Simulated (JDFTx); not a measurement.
Run report: KF, single-point calculation

The run: single-point calculation of KF (Fm-3m, 2 atoms in the cell). Method and program: Kohn-Sham DFT of a periodic cell, LDA, PseudoDojo-SR-LDA-0.4.1-standard, no spin polarisation (JDFTx 1.7.0 (patched build)).

The structure derives from an entry of the Crystallography Open Database.

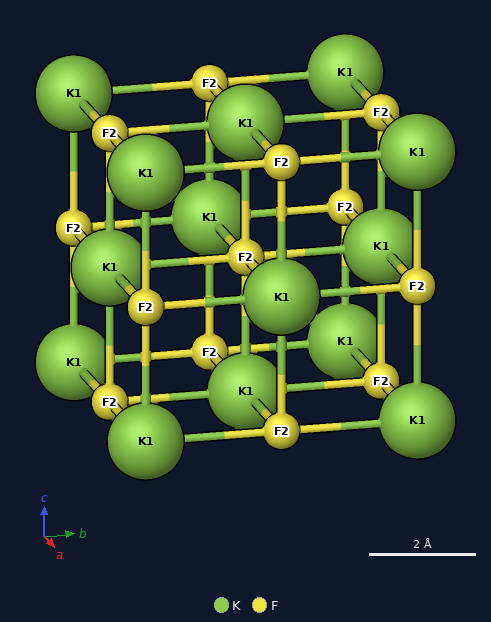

**Figure 1.** The structure (ball-and-stick view of the cell 4 times as large as that of the calculation, set on its symmetry axes, seen slightly off an axis; atoms are numbered from 1 in the order of the input). An atom can appear more than once, as a periodic image.

Summary:

```tsv
quantity	value
outcome	converged
space group (tolerance 0.01 Å)	Fm-3m (225)
electrons treated	16
free energy	−1430.7561 eV
gap on the k-point mesh	5.82 eV
pressure	−3.60 GPa
largest force (length of the vector)	under 0.001 eV/Å
hardware	1 thread of Arm Neoverse V1, 24 GiB of memory available, shared host
wall time	2.7 min
peak memory	0.14 GiB
```

Notes on the run: WARNING: large normalization error in atomic orbital 2s (integral: 0.983987); WARNING: the last solve of the electrons (or of bands or displaced states from it) ended unconverged.

Input file:
```
lattice \
    0.0000000000     2.6718500000     2.6718500000 \
    2.6718500000     0.0000000000     2.6718500000 \
    2.6718500000     2.6718500000     0.0000000000
latt-scale 1.889726124626 1.889726124626 1.889726124626
coords-type Lattice
ion K      0.0000000000     0.0000000000     0.0000000000 1
ion F      0.5000000000     0.5000000000     0.5000000000 1

ion-species pseudo/K.upf
ion-species pseudo/F.upf
elec-cutoff 42 336
elec-ex-corr lda-PW
kpoint-folding 9 9 9
elec-smearing Gauss 0.0018374661
elec-n-bands 14
electronic-SCF nIterations 100 energyDiffThreshold 1e-09
electronic-minimize nIterations 30 energyDiffThreshold 1e-7
converge-empty-states yes
forces-output-coords Cartesian

dump-name run.$VAR
dump End Ecomponents EigStats BandEigs Kpoints Forces Stress ElecDensity Dtot KEdensity
```

Launched with:
```bash
jdftx -c 1 -i KF.in -o KF.out
```

Output:
```
*************** JDFTx 1.7.0 (patched build) ***************

Input parsed successfully to the following command list (including defaults):
[... the input with its defaults ...]

---------- Setting up symmetries ----------

Found 48 point-group symmetries of the bravais lattice
Found 48 space-group symmetries with basis
Applied RMS atom displacement 0 bohrs to make symmetries exact.

---------- Initializing the Grid ----------
R =
[            0      5.04906      5.04906  ]
[      5.04906            0      5.04906  ]
[      5.04906      5.04906            0  ]
unit cell volume = 257.432
G =
[  -0.622213   0.622213   0.622213  ]
[   0.622213  -0.622213   0.622213  ]
[   0.622213   0.622213  -0.622213  ]
Minimum fftbox size, Smin = [  60  60  60  ]
Chosen fftbox size, S = [  60  60  60  ]

---------- Initializing tighter grid for wavefunction operations ----------
R =
[            0      5.04906      5.04906  ]
[      5.04906            0      5.04906  ]
[      5.04906      5.04906            0  ]
unit cell volume = 257.432
G =
[  -0.622213   0.622213   0.622213  ]
[   0.622213  -0.622213   0.622213  ]
[   0.622213   0.622213  -0.622213  ]
Minimum fftbox size, Smin = [  44  44  44  ]
Chosen fftbox size, S = [  48  48  48  ]

---------- Exchange Correlation functional ----------
Initalized Slater LDA exchange.
Initalized Perdew-Wang LDA correlation.

---------- Setting up pseudopotentials ----------
Width of ionic core gaussian charges (only for fluid interactions / plotting) set to 0

Reading pseudopotential file 'pseudo/K.upf':
  'K' pseudopotential, 'SLA  PW   NOGX NOGC' functional
  Generated using ONCVPSP code by D. R. Hamann
  9 valence electrons, 3 orbitals, 6 projectors, 1001 radial grid points, with lMax = 2
    3S    l: 0   occupation:  2.0   eigenvalue: -1.292907
    3P    l: 1   occupation:  6.0   eigenvalue: -0.692317
    4S    l: 0   occupation:  1.0   eigenvalue: -0.089219
  WARNING: large normalization error in atomic orbital 2s (integral: 0.983987).
  Core radius for overlap checks: 1.56 bohrs.

Reading pseudopotential file 'pseudo/F.upf':
  'F' pseudopotential, 'SLA  PW   NOGX NOGC' functional
  Generated using ONCVPSP code by D. R. Hamann
  7 valence electrons, 2 orbitals, 5 projectors, 824 radial grid points, with lMax = 2
    2S    l: 0   occupation:  2.0   eigenvalue: -1.089583
    2P    l: 1   occupation:  5.0   eigenvalue: -0.415093
  Core radius for overlap checks: 1.56 bohrs.

Initialized 2 species with 2 total atoms.

Folded 1 k-points by 9x9x9 to 729 k-points.

---------- Setting up k-points, bands, fillings ----------
Reduced to 35 k-points under symmetry.
Computing the number of bands and number of electrons
Calculating initial fillings.
nElectrons:  16.000000   nBands: 14   nStates: 35

----- Setting up reduced wavefunction bases (one per k-point) -----
average nbasis = 3346.103 , ideal nbasis = 3346.808

---------- Setting up ewald sum ----------
Optimum gaussian width for ewald sums = 2.293198 bohr.
Real space sum over 1331 unit cells with max indices [  5  5  5  ]
Reciprocal space sum over 2197 terms with max indices [  6  6  6  ]

---------- Allocating electronic variables ----------
Initializing wave functions:  linear combination of atomic orbitals
Note: number of bands (14) exceeds available atomic orbitals (9)
K pseudo-atom occupations:   s ( 2 1 )  p ( 6 )
F pseudo-atom occupations:   s ( 2 )  p ( 5 )
	FillingsUpdate:  mu: +0.276484702  nElectrons: 16.000000
LCAOMinimize: Iter:   0  F: -52.4754500840999256  |grad|_K:  5.732e-03  alpha:  1.000e+00
	FillingsUpdate:  mu: +0.261156286  nElectrons: 16.000000
LCAOMinimize: Iter:   1  F: -52.5294950800545735  |grad|_K:  2.955e-03  alpha:  2.848e-01  linmin: -2.465e-01  cgtest:  8.423e-01
LCAOMinimize: Encountered beta<0, resetting CG.
[... 13 lines of inner loops ...]
LCAOMinimize: Iter:   6  F: -52.5439422314110516  |grad|_K:  6.863e-07  alpha:  4.390e-01  linmin: -8.748e-04  cgtest:  2.762e-02
	FillingsUpdate:  mu: +0.251078838  nElectrons: 16.000000
LCAOMinimize: Iter:   7  F: -52.5439422326641363  |grad|_K:  1.337e-08  alpha:  7.762e-01  linmin:  1.603e-02  cgtest: -7.067e-02
LCAOMinimize: Converged (|Delta F|<1.000000e-06 for 2 iters).

-------- Electronic minimization -----------
Will mix electronic density at each iteration.
	FillingsUpdate:  mu: +0.251078838  nElectrons: 16.000000
	FillingsUpdate:  mu: +0.100000000  nElectrons: 16.000000
SCF: Cycle:  0   F: -52.555698928769445   dF: -1.176e-02   |Residual|: 1.565e-01   |deigs|: 3.004e-01
	FillingsUpdate:  mu: +0.100000000  nElectrons: 16.000000
SCF: Cycle:  1   F: -52.578141359757581   dF: -2.244e-02   |Residual|: 3.330e-02   |deigs|: 3.858e-02
	FillingsUpdate:  mu: +0.100000000  nElectrons: 16.000000
SCF: Cycle:  2   F: -52.579251923778372   dF: -1.111e-03   |Residual|: 5.099e-03   |deigs|: 1.087e-02
	FillingsUpdate:  mu: +0.100000000  nElectrons: 16.000000
SCF: Cycle:  3   F: -52.579303679495467   dF: -5.176e-05   |Residual|: 1.743e-03   |deigs|: 5.221e-03
	FillingsUpdate:  mu: +0.100000000  nElectrons: 16.000000
SCF: Cycle:  4   F: -52.579313289718257   dF: -9.610e-06   |Residual|: 3.901e-04   |deigs|: 2.765e-03
	FillingsUpdate:  mu: +0.100000000  nElectrons: 16.000000
SCF: Cycle:  5   F: -52.579314696587140   dF: -1.407e-06   |Residual|: 2.317e-04   |deigs|: 1.140e-03
	FillingsUpdate:  mu: +0.100000000  nElectrons: 16.000000
SCF: Cycle:  6   F: -52.579315548252623   dF: -8.517e-07   |Residual|: 3.080e-05   |deigs|: 1.662e-03
	FillingsUpdate:  mu: +0.100000000  nElectrons: 16.000000
SCF: Cycle:  7   F: -52.579315707306463   dF: -1.591e-07   |Residual|: 3.553e-05   |deigs|: 6.348e-04
	FillingsUpdate:  mu: +0.100000000  nElectrons: 16.000000
SCF: Cycle:  8   F: -52.579315797848068   dF: -9.054e-08   |Residual|: 3.311e-05   |deigs|: 1.678e-03
	FillingsUpdate:  mu: +0.100000000  nElectrons: 16.000000
SCF: Cycle:  9   F: -52.579315817646091   dF: -1.980e-08   |Residual|: 5.198e-05   |deigs|: 1.173e-03
	FillingsUpdate:  mu: +0.100000000  nElectrons: 16.000000
SCF: Cycle: 10   F: -52.579315828323331   dF: -1.068e-08   |Residual|: 5.156e-05   |deigs|: 1.535e-03
	FillingsUpdate:  mu: +0.100000000  nElectrons: 16.000000
SCF: Cycle: 11   F: -52.579315832081576   dF: -3.758e-09   |Residual|: 1.449e-05   |deigs|: 5.220e-04
	FillingsUpdate:  mu: +0.100000000  nElectrons: 16.000000
SCF: Cycle: 12   F: -52.579315832850270   dF: -7.687e-10   |Residual|: 1.520e-05   |deigs|: 1.994e-04
	FillingsUpdate:  mu: +0.100000000  nElectrons: 16.000000
SCF: Cycle: 13   F: -52.579315832952062   dF: -1.018e-10   |Residual|: 2.692e-05   |deigs|: 4.172e-04
SCF: Converged (|Delta E|<1.000000e-09 for 2 iters).

Setting wave functions to eigenvectors of Hamiltonian
Converging empty states (this may take a while):
EmptyStates: None of the convergence criteria satisfied.
|deigs|: 3.030e-03

# Stress tensor in Cartesian coordinates [Eh/a0^3]:
[  0.000122267            0            0  ]
[            0  0.000122267            0  ]
[            0            0  0.000122267  ]

# Ionic positions in lattice coordinates:
ion K   0.000000000000000   0.000000000000000   0.000000000000000 1
ion F   0.500000000000000   0.500000000000000   0.500000000000000 1

# Forces in Cartesian coordinates:
force K  -0.000000000000000  -0.000000000000000   0.000000000000000 1
force F  -0.000000000000000   0.000000000000000  -0.000000000000000 1

# Energy components:
   Eewald =      -36.3106065184960087
       EH =       14.0159011334235419
     Eloc =      -48.6663556970930813
      Enl =        1.5976418081045272
      Exc =      -11.6607272261267614
 Exc_core =        2.0354260918317237
       KE =       26.4094045754039968
-------------------------------------
     Etot =      -52.5793158329520622
       TS =        0.0000000000000000
-------------------------------------
        F =      -52.5793158329520622

IonicMinimize: Iter:   0  F: -52.579315832952062  |grad|_K:  2.789e-41
IonicMinimize: Converged (|grad|_K<1.000000e-04).

#--- Lowdin population analysis ---
# oxidation-state K +0.837
# oxidation-state F -0.755

Dumping 'run.eigStats' ...
	eMin: -0.902945 at state 0 ( [ +0.000000 +0.000000 +0.000000 ] spin 0 )
	HOMO: +0.039970 at state 0 ( [ +0.000000 +0.000000 +0.000000 ] spin 0 )
	mu  : +0.100000
	LUMO: +0.253855 at state 0 ( [ +0.000000 +0.000000 +0.000000 ] spin 0 )
	eMax: +0.580396 at state 21 ( [ +0.000000 +0.333333 -0.444444 ] spin 0 )
	HOMO-LUMO gap: +0.213885
	Optical gap  : +0.213885 at state 0 ( [ +0.000000 +0.000000 +0.000000 ] spin 0 )
WARNING: the last solve of the electrons (or of bands or displaced states from it) ended unconverged.
Done!
```
